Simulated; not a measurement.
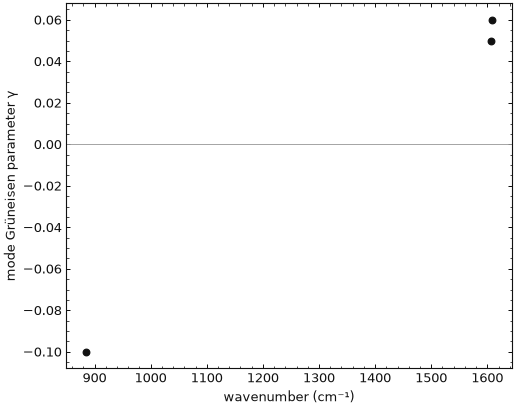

The plot gives the computed mode Grüneisen parameters against frequency.

Computed with an electronic-structure code: mode Grüneisen parameters, minus d ln(frequency) over d ln(volume), from cells at 0.98 and 1.02 times the rest volume with shape and atoms relaxed, modes matched by rank; plane waves with PAW datasets, Γ-centred k mesh. Level: LDA, no spin polarisation.

Q: For which of these solids was it computed?
A. Ta, Im-3m (No. 229), 17.3 Å³/atom
B. C, R-3m (No. 166), 8.6 Å³/atom
C. TiAl, P4/mmm (No. 123), 15.3 Å³/atom

A: B, C: modes from 885.5 to 1607.7 cm⁻¹. The others give: TiAl, modes from 271.9 to 318.2 cm⁻¹; Ta, modes from 95.9 to 172.2 cm⁻¹.

For C, limits of the calculation: a crossing between the sampled k points may be missed; response not fully shown to be converged on the k mesh.

For Ta, limits of the calculation: levels loosely converged; metal sensitive to the k mesh.

For TiAl, limits of the calculation: metal sensitive to the k mesh.

Run times: 18 timed runs behind this needed 1.8 to 59 s of wall time each (median 36 s), on one thread of various AMD EPYC and Intel Xeon processors. The hosts were shared, and the program was a development build.
